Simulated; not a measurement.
# Calculations on SiNi$_{3}$

**1. Relaxation**

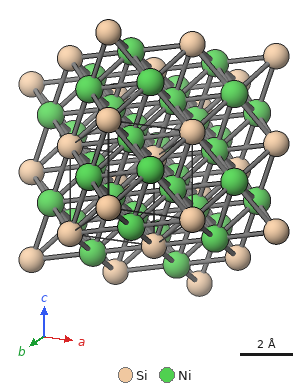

Starting structure of a crystal of SiNi₃ (set up in Pm-3m). Style: ball-and-stick. Shown: the cell of the calculation, repeated 2 × 2 × 2 with one cell outlined, from a free direction.

These are results of DFT PBE, scalar-relativistic, plane waves, PAW, not measurements.

Input file:
```yaml
crystal:
  lattice:
    - [3.5511, 0.0, 0.0]
    - [0.0, 3.5511, 0.0]
    - [0.0, 0.0, 3.5511]
  atoms:
    - { symbol: Si, position: [0.0, 0.0, 0.0] }
    - { symbol: Ni, position: [0.0, 0.5, 0.5] }
    - { symbol: Ni, position: [0.5, 0.0, 0.5] }
    - { symbol: Ni, position: [0.5, 0.5, 0.0] }
basis:
  ecutwfc: 420
kpoints:
  mp_grid: { grid: [12, 12, 12] }
hamiltonian:
  xc: pbe
scf:
  occupations: { method: gaussian, width: 0.1 }
output:
  forces: true
  stress: true
  eigenvalues: true
relax:
  adjacent_minimum: "off"
  f_tol: 0.005
  max_steps: 80
  cell: { stress_tol: 0.05 }
```

Launched with:
```bash
dft run input.yaml --threads 2 --pin off --max-ram 5120MiB --backend cpu --events-out ev --progress --plain --runs-dir out
```

What does the optimiser find from here?

Over 3 accepted moves (4 points after the start) the energy falls by 40.2 meV per cell of the calculation. All forces vanish by symmetry, so only the cell relaxes. Pressure: −7.43 GPa at the start and 0.01 GPa at the end. The SCF was repeated once at an unchanged geometry on a basis and grid sized afresh for the cell, which shifted the energy by 0.6 meV per cell of the calculation at most. The atoms keep their places relative to the cell (all moves are under 0.005 Å). The drawn cell changes as follows: a = b = c 3.551 → 3.506 Å (−1.3 %); the volume changes by −3.7 %. Some distances before and after: Si1–Ni2 2.511 → 2.479 Å, Ni2–Ni3 2.511 → 2.479 Å. The space group stays Pm-3m (No. 221). The run took 9.6 s on 2 threads of Intel(R) Xeon(R) 6975P-C (Granite Rapids), on a shared host, peak memory 0.45 GiB.

After the run, drawn alike:

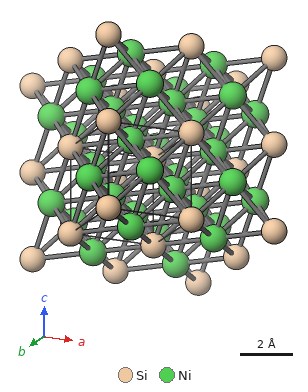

Limits of the set-up: an element that often carries a moment was run without spin polarisation.

**2. Scan**

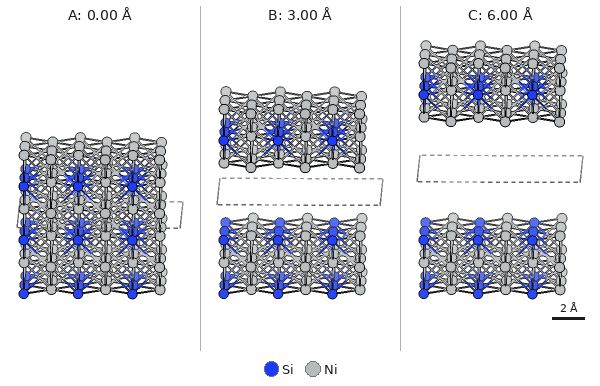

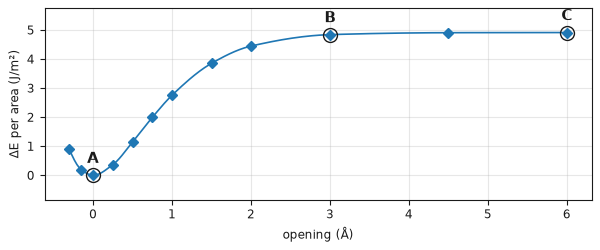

Solid SiNi3 (Pm-3m): the crystal is pulled apart rigidly along the normal of the (1 0 0) plane of the conventional cell, at a cut between a plane of Ni/Si below and one of Ni above, 1.75 Å apart. One cut stands in each cell, which starts 10.5 Å high; nothing is relaxed, and the dashed outline marks the cut. The lettered frames are marked on the plot. The picture is a ball-and-stick view of the layers on both sides of the cut, seen from the side, nearly along the cut plane.

Level of theory: DFT PBE, scalar-relativistic, plane waves, PAW. (plane-wave cutoff 420 eV; k-point mesh 13 × 13 × 5; occupations gaussian; smearing width 0.15 eV; no spin polarisation). Energies (free energies at the smearing named) are counted from the relaxed crystal.

**Read off the main features of the energy profile.**

At the widest opening, 6.00 Å, the energy has risen by 4.915 J/m², where the curve has levelled off: this is the ideal work of separation, the sum of the two unrelaxed surface energies of a slab 10.5 Å thick. The steepest rise lies between 0.50 Å and 0.75 Å, with a mean traction of about 34 GPa. Pressing the cut together by 0.30 Å costs 0.891 J/m².

The computed points:

```csv
opening (Å),ΔE per area (J/m²)
−0.30,0.891
−0.15,0.196
0.00,0.000
0.25,0.369
0.50,1.145
0.75,1.995
1.00,2.758
1.50,3.855
2.00,4.449
3.00,4.843
4.50,4.909
6.00,4.915
```

Limits of the set-up: an element that often carries a moment was run without spin polarisation.

**3. Scan**

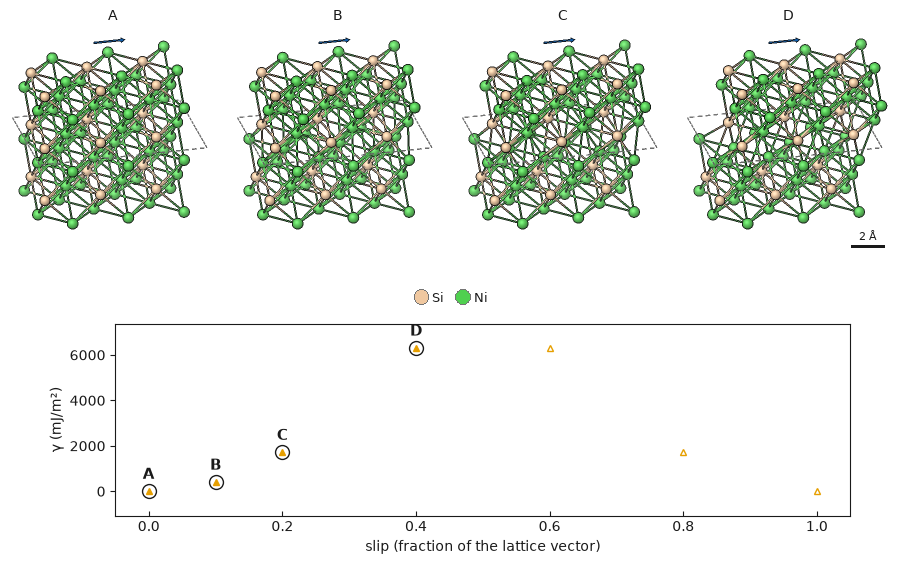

Energy scan for crystalline SiNi3 (Pm-3m), in which the crystal above a cut along the (1 0 0) plane of the conventional cell (between a plane of Ni below and one of Ni/Si above, 1.75 Å apart) is slid rigidly by fractions of an in-plane lattice vector 3.51 Å long (a generalised stacking fault). One cut stands in each cell, which starts 10.5 Å high; nothing is relaxed, and the dashed outline marks the cut, the arrow on top the direction of slip. The lettered frames are marked on the plot. Hollow markers are points alike by symmetry, not computed again. A ball-and-stick model of the layers on both sides of the cut, seen obliquely from above.

The calculation used an electronic-structure code, DFT PBE, scalar-relativistic, plane waves, PAW. Set-up: plane-wave cutoff 420 eV; k-point mesh 13 × 13 × 5; occupations gaussian; smearing width 0.15 eV; no spin polarisation. Energies (free energies at the smearing named) are counted from the relaxed crystal.

Read off the main features of the energy profile.

Answer. The curve starts and ends at zero, since a full lattice vector restores the crystal. Its highest computed point is 6301 mJ/m² at slip 0.40 and 0.60. The points are too sparse to place its extrema closely. Relaxation across the fault would lower the values.

The computed points:

```csv
slip (fraction of the lattice vector),γ (mJ/m²)
0.00,0
0.10,402
0.20,1713
0.40,6301
0.60,6301
0.80,1713
1.00,0
```

Points that are alike by symmetry were computed once.

Limits of the set-up: an element that often carries a moment was run without spin polarisation.
